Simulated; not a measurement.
# Run report: O, geometry relaxation

System: O (P3₁21, 6 atoms in the cell).
Method: DFT PBEsol, scalar-relativistic, plane waves, PAW, no spin polarisation.

The structure derives from an entry of the Crystallography Open Database. It belongs to a series of runs on one base structure; here: 6 of 6 Te sites taken by O, cell and atoms relaxed. Figures and captions count atoms from 1; the log counts them from 0 in places.

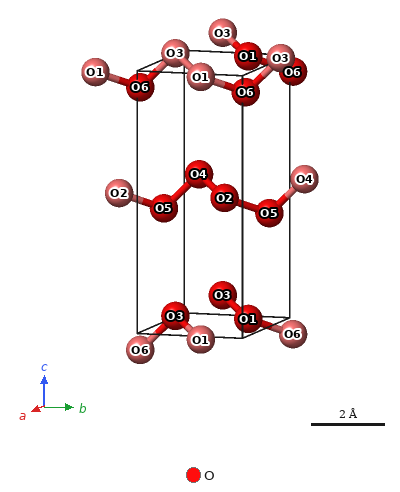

*The structure as given in the input (ball-and-stick view of the cell of the calculation, seen slightly off an axis; neighbours outside the cell are drawn fainter; atoms are numbered from 1 in the order of the input).*

Near neighbours in the crystal (not all of them lie inside the picture): O has 2 O at 1.42 Å.

### The input
```yaml
crystal:
  lattice:
    - [-4.2181484844, 0.0, 0.0]
    - [0.0, 0.0, -3.0534388069]
    - [0.0, -7.3060474888, 0.0]
  atoms:
    - { symbol: O, position: [0.135759618, 0.6666666667, 0.0] }
    - { symbol: O, position: [0.635759618, 0.6666666667, 0.5] }
    - { symbol: O, position: [0.932120191, 0.3333333333, 0.067879809] }
    - { symbol: O, position: [0.432120191, 0.3333333333, 0.567879809] }
    - { symbol: O, position: [0.432120191, 0.0, 0.432120191] }
    - { symbol: O, position: [0.932120191, 0.0, 0.932120191] }
basis:
  ecutwfc: 420
kpoints:
  mp_grid: { grid: [8, 8, 6] }
hamiltonian:
  xc: pbesol
scf:
  occupations: { method: gaussian, width: 0.1 }
output:
  forces: true
  stress: true
  eigenvalues: true
relax:
  adjacent_minimum: "off"
  f_tol: 0.015
  max_steps: 60
  cell: { stress_tol: 0.15 }
```

Hardware: 1 thread of Intel Xeon @ 2.50GHz (Skylake/Cascade Lake), 128 GiB of memory available, shared host.

Launch command:
```bash
dft run input.yaml --threads 1 --pin off --max-ram 2560MiB --backend cpu --events-out ev --progress --plain --runs-dir out
```

### The program's output
```
Engine: dft, x86_64-unknown-linux-gnu
Pseudopotentials: kind: paw
Pseudopotential: O, paw, valence charge 6, recommended cutoff 420 eV (normal), O.paw
Functional definition: PBEsol
  exchange = pbesol_x
  correlation = pbesol_c
Crystal: 6 atoms, lattice volume = 94.101 Å³
Basis set: ecut = 420 eV, 1829 PW (Γ), exchange–correlation on 60×48×100 points (8 copies of the dense FFT grid, shifted against one another)
Bands: 24, of which v1, the nominal top of the filled ones, is band 18 counted from 1 (17 counted from 0)
Symmetry: 4 space group operations
Space group: P3121 (ITA 152), of the structure as read, at distance tolerance 4.5e-5 Å
k-points: 130 of 384 (time reversal used)
Non-local potential: O, projectors of the file, l = 0: 2, l = 1: 2, l = 2: 1
PAW form: soft (Blöchl's): semilocal exchange-correlation on the pseudo side does not see the compensation charge
PAW frozen core: O, regenerated for the run's functional, and the local potential with it (the file was generated under x = pbe(κ = 0.804, μ = 0.2195149727645171), c = pbe(β = 0.06672455060314922))
PAW one-centre angular grid: O, 110 points (default); XC on 64 Gauss nodes
Initial density: superposition of atomic densities (neutral atoms: chi_scale 0, normalization atom), corrected by the library's trained network
Initial wavefunctions: pseudopotential atomic-orbital guess
Functional: x = pbesol(κ = 0.804, μ = 0.12345679012345678), c = pbesol(β = 0.046)
SCF iter   1: F=—  HF=-3347.719612 eV  |F-HF|=—  |Δ(HF+E_count)|=         —  Δρ=1.29e-2  dr2=1.28e-1  ethr=1.77e-3  ⟨swp⟩=5.0  Hψ=13243  notcnv=0
preconditioner: auto → Resta (q_TF=auto, 2.325 Å⁻¹)  ε∞=3.4  [insulator: Δε(μ)=4.218 eV  Ē_g=14.676 eV  σ=0.100 eV  W_gap=1.00  n_scr=20 (ndim 8)  ℏωp=23.0 eV  f_vac=0.380  D(μ)=0.00/eV (n_scr^D=0)  ε∞_Penn≈3.4]
SCF iter   2: F=—  HF=-3347.680016 eV  |F-HF|=—  |Δ(HF+E_count)|=   3.96e-2  Δρ=4.11e-3  dr2=1.54e-2  ethr=3.57e-4  ⟨swp⟩=3.0  Hψ=7019  notcnv=0  defer=229
SCF iter   3: F=—  HF=-3347.676916 eV  |F-HF|=—  |Δ(HF+E_count)|=   3.10e-3  Δρ=1.04e-3  dr2=7.23e-4  ethr=4.27e-5  ⟨swp⟩=2.0  Hψ=4471  notcnv=0  defer=229
SCF iter   4: F=—  HF=-3347.677395 eV  |F-HF|=—  |Δ(HF+E_count)|=   4.79e-4  Δρ=1.71e-4  dr2=2.24e-5  ethr=2.01e-6  ⟨swp⟩=2.3  Hψ=4810  notcnv=0  defer=229
SCF iter   5: F=—  HF=-3347.677385 eV  |F-HF|=—  |Δ(HF+E_count)|=   1.02e-5  Δρ=2.84e-5  dr2=9.26e-7  ethr=6.23e-8  ⟨swp⟩=2.0  Hψ=4307  notcnv=0  defer=229
SCF iter   6: F=—  HF=-3347.677389 eV  |F-HF|=—  |Δ(HF+E_count)|=   4.03e-6  Δρ=2.63e-5  dr2=5.08e-7  ethr=2.78e-10  ⟨swp⟩=8.6  Hψ=14101  notcnv=0
SCF iter   7: F=-3347.677389 eV  HF=-3347.677389 eV  |F-HF|=3.59e-8  |Δ(HF+E_count)|=   5.57e-8  Δρ=9.93e-6  dr2=6.64e-8  ethr=2.78e-10  ⟨swp⟩=3.8  Hψ=12522  notcnv=0
SCF 1 converged in 7 iterations: F = -3347.677389 eV  dr2 = 6.64e-8
  greatest PAW one-centre occupation: 0.882 electrons in one spin orbital (limit 2), on the O atom at site 1 (counted from 0), in its partial waves of l = 0
relax step   1: F+E_penalty+E_count = -3347.67738874 eV  Δ(F+E_penalty+E_count) = +0.000e0 eV  max|allowed force component| = 1.764e-3 eV/Å  Δτ_max = 0.0000 Å  P = +0.042 GPa  Ω = 94.101 Å³  (7 SCF iters, dr2 threshold 1.00e-7 eV, accepted)
Initial density: handed on by an earlier stage of this run
Initial wavefunctions: pseudopotential atomic-orbital guess (no wavefunctions were taken with the density)
iter 1 solved again at ethr=9.85e-9 eV; its pass at ethr=3.10e-3 eV (dr2=3.54e-6 eV) is discarded
SCF iter   1: F=—  HF=-3347.677452 eV  |F-HF|=—  |Δ(HF+E_count)|=         —  Δρ=9.92e-6  dr2=6.28e-8  ethr=9.85e-9  ⟨swp⟩=3.0  Hψ=22668  notcnv=0
preconditioner: auto → Resta (q_TF=auto, 2.325 Å⁻¹)  ε∞=3.5  [insulator: Δε(μ)=4.103 eV  Ē_g=14.635 eV  σ=0.100 eV  W_gap=1.00  n_scr=20 (ndim 8)  ℏωp=23.0 eV  f_vac=0.374  D(μ)=0.00/eV (n_scr^D=0)  ε∞_Penn≈3.5]
SCF iter   2: F=—  HF=-3347.677389 eV  |F-HF|=—  |Δ(HF+E_count)|=   6.31e-5  Δρ=5.47e-6  dr2=2.00e-8  ethr=1.74e-10  ⟨swp⟩=2.0  Hψ=5460  notcnv=0
SCF iter   3: F=—  HF=-3347.677389 eV  |F-HF|=—  |Δ(HF+E_count)|=   1.15e-8  Δρ=2.32e-6  dr2=3.42e-9  ethr=5.57e-11  ⟨swp⟩=2.0  Hψ=4704  notcnv=0
SCF iter   4: F=-3347.677389 eV  HF=-3347.677389 eV  |F-HF|=6.32e-10  |Δ(HF+E_count)|=   2.51e-8  Δρ=7.23e-7  dr2=2.27e-10  ethr=1.50e-12  ⟨swp⟩=2.0  Hψ=10972  notcnv=0
SCF 2 converged in 4 iterations: F = -3347.677389 eV  dr2 = 2.27e-10
relax step   2: F+E_penalty+E_count = -3347.67738879 eV  Δ(F+E_penalty+E_count) = -4.650e-8 eV  max|allowed force component| = 1.815e-3 eV/Å  Δτ_max = 0.0000 Å  P = +0.042 GPa  Ω = 94.101 Å³  stress off target by 9.34e-2 GPa  SCF on the basis re-selected at this cell (its energy is not comparable with the rows above)  (4 SCF iters)
```

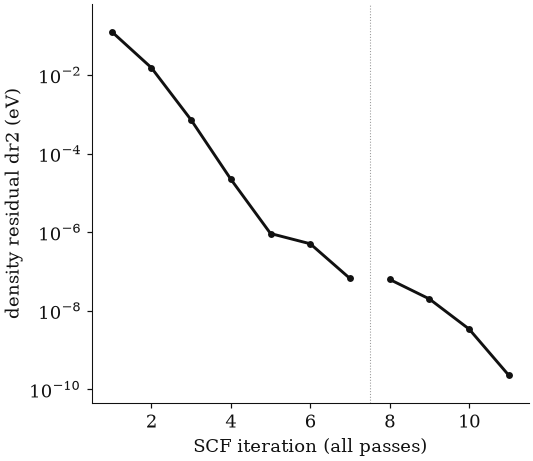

*Convergence of the self-consistent field: density residual dr2 against the SCF iteration. The dotted lines part the SCF passes of the relaxation: geometry steps, rejected trials and re-solves on a re-selected basis.*

The passes take 7 and 4 iterations.

```
basis re-selected at this cell: Δ(F+E_penalty+E_count) = -4.650e-8 eV, ΔP = -0.000 GPa vs the last step (what re-selecting the basis moved, of the pressure what is left beyond the Pulay correction that the steps carried, after the strain that the cell walked since its last selection, with what the two solves' SCF thresholds leave and, on support functions, any second-order correction that the steps lacked; it is no measure of the basis error at this ecutwfc). This SCF's stress stands 9.34e-2 GPa from its target on what of the cell is left free (relax.cell.stress_tol is 1.50e-1 GPa) and its largest allowed force component is 1.82e-3 eV/Å (relax.f_tol is 1.50e-2 eV/Å): within both
SCF converged after 4 iterations
Free energy (F): -3347.677389 eV
Harris-Foulkes:  -3347.677389 eV  (|F-HF|=6.32e-10)
Internal energy: -3347.677389 eV  (E = F + TS)
E sigma→0 (E₀):  -3347.677389 eV
Fermi energy:    0.618834 eV
--- Per-component energies (eV) ---
  E_band       = -368.343630
  E_kinetic    = 1027.208961
  E_local      = -3466.767809  (includes V_loc(G=0)·N_el)
  E_nonlocal   = 289.496008
  E_hartree    = 1267.703619
  E_xc         = -429.070556
  E_vxc        = -549.756366  (∫ρ·V_xc dr)
  E_paw        = -905.208324  (= ΣΔE_a)
  E_vpaw       = -203.945206  (= ΣTr[D̂ρ^β])
  E_aug_tail   = 0.013434  (compensation charges beyond the density's cutoff)
  E_ewald      = -1131.264448
  E_core_change = 0.211727  (= ΣΔE_core)
  E_smearing   = -0.000000  (= −TS)
  E_closure    = 0.000000  (closes the sum)
  Σ components = -3347.677389   (vs F -3347.677389, Δ=0.00e0)
--- Forces (eV/Å), atoms counted from 1 ---
  atom   1  O      0.00181973     0.00000000     0.00000000
  atom   2  O      0.00181973     0.00000000     0.00000000
  atom   3  O     -0.00090316     0.00152490     0.00003500
  atom   4  O     -0.00090316     0.00152490     0.00003500
  atom   5  O     -0.00090316    -0.00152490    -0.00003500
  atom   6  O     -0.00090316    -0.00152490    -0.00003500
  max |Σ_I F_I| component: 2.68e-5 eV/Å
--- Stress (GPa, compression-positive) ---
        0.093449      -0.000000      -0.000000
       -0.000000       0.091487      -0.000015
       -0.000000      -0.000014      -0.057998
  P = ⅓ Tr σ = 0.0423 GPa (0.423 kbar)
--- Band table (eV; the first three rows and the last of 130) ---
  k-point 0: bands = ["-26.5693", "-26.5494", "-17.5440", "-17.5001", "-17.4920", "-17.4920", "-8.2641", "-8.0915", "-8.0219", "-8.0219", "-5.2608", "-4.8505", "-4.3455", "-4.3455", "-4.3440", "-4.3055", "-1.6760", "-1.6460", "4.3308", "4.3616", "4.4495", "4.4495", "5.5152", "5.6824"]
  k-point 1: bands = ["-26.5679", "-26.5507", "-17.5405", "-17.4995", "-17.4955", "-17.4926", "-8.2497", "-8.0870", "-8.0403", "-8.0267", "-5.2308", "-4.8754", "-4.3564", "-4.3492", "-4.3378", "-4.2962", "-1.6739", "-1.6478", "4.3364", "4.3634", "4.4356", "4.4418", "5.5270", "5.6716"]
  k-point 2: bands = ["-26.5643", "-26.5544", "-17.5310", "-17.5051", "-17.4981", "-17.4941", "-8.2095", "-8.0892", "-8.0747", "-8.0400", "-5.1517", "-4.9460", "-4.3682", "-4.3587", "-4.3201", "-4.2911", "-1.6684", "-1.6535", "4.3505", "4.3731", "4.4035", "4.4213", "5.5583", "5.6417"]
  k-point 129: bands = ["-23.8895", "-23.8895", "-23.8866", "-23.8866", "-12.5739", "-12.5739", "-10.4615", "-10.4615", "-7.3157", "-7.3157", "-7.2929", "-7.2929", "-2.1360", "-2.1360", "-1.7444", "-1.7444", "-1.4719", "-1.4719", "2.6847", "2.6847", "4.5422", "4.5422", "4.8331", "4.8331"]
--- Relaxed structure (1 steps of the walk, 1 accepted, 1 SCFs on fresh bases) ---
  F+E_penalty+E_count = -3347.67738879 eV   max|allowed force component| = 1.815e-3 eV/Å   (the final SCF, on the basis selected at the relaxed cell)
  cell:  # Å, volume = 94.1009 Å³
    - [-4.2181484844, 0.0, 0.0]
    - [0.0, 0.0, -3.0534388069]
    - [0.0, -7.3060474888, 0.0]
  atoms:
    - { symbol: O, position: [0.135759618, 0.6666666666666665, 0.0] }
    - { symbol: O, position: [0.635759618, 0.6666666666666665, 0.49999999999999994] }
    - { symbol: O, position: [0.932120191, 0.33333333331666665, 0.06787980899999999] }
    - { symbol: O, position: [0.43212019099999993, 0.33333333331666665, 0.567879809] }
    - { symbol: O, position: [0.43212019099999993, 1.666665879381431e-11, 0.432120191] }
    - { symbol: O, position: [0.932120191, 1.666665879381431e-11, 0.932120191] }
```

### Trajectory as extended XYZ (Å, eV, eV/Å), 2 frames, from step=1 to step=2
```
6
Lattice="-4.2181 0.0000 0.0000 0.0000 0.0000 -3.0534 0.0000 -7.3060 0.0000" Properties=species:S:1:pos:R:3:forces:R:3 step=1 energy=-3347.67739 pressure_GPa=0.04
O    -0.5727    0.0000   -2.0356    0.0017   0.0000   0.0000
O    -2.6817   -3.6530   -2.0356    0.0017   0.0000   0.0000
O    -3.9318   -0.4959   -1.0178   -0.0010   0.0015  -0.0001
O    -1.8227   -4.1490   -1.0178   -0.0010   0.0015  -0.0001
O    -1.8227   -3.1571    0.0000   -0.0010  -0.0015   0.0001
O    -3.9318   -6.8101    0.0000   -0.0010  -0.0015   0.0001
6
Lattice="-4.2181 0.0000 0.0000 0.0000 0.0000 -3.0534 0.0000 -7.3060 0.0000" Properties=species:S:1:pos:R:3:forces:R:3 step=2 energy=-3347.67739 pressure_GPa=0.04
O    -0.5727    0.0000   -2.0356    0.0018   0.0000   0.0000
O    -2.6817   -3.6530   -2.0356    0.0018   0.0000   0.0000
O    -3.9318   -0.4959   -1.0178   -0.0009   0.0015   0.0000
O    -1.8227   -4.1490   -1.0178   -0.0009   0.0015   0.0000
O    -1.8227   -3.1571    0.0000   -0.0009  -0.0015   0.0000
O    -3.9318   -6.8101    0.0000   -0.0009  -0.0015   0.0000
```

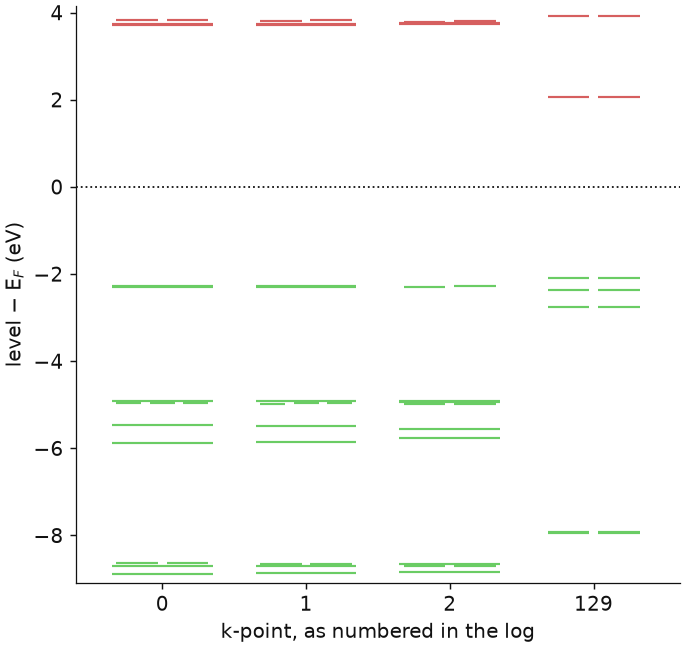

*Kohn–Sham levels near the Fermi level (dotted) at the few k-points that the log prints; levels within 0.02 eV of each other stand side by side.*

Among these points the highest filled and lowest empty levels are 4.16 eV apart; the gap on the full mesh, 4.10 eV, has an edge at a point that isn't printed.

### Results in brief

- outcome: converged
- space group (tolerance 0.01 Å): P3₁21 (152)
- electrons treated: 36
- free energy: −3347.6774 eV
- Fermi energy: 0.619 eV
- gap on the k-point mesh: 4.10 eV
- pressure: 0.04 GPa
- final volume: 94.10 Å³
- largest force (length of the vector) at the end: 0.002 eV/Å
- final cell: a = 4.218 Å, b = 3.053 Å, c = 7.306 Å, α = 90.00°, β = 90.00°, γ = 90.00°
- wall time: 48 s
- peak memory: 0.54 GiB
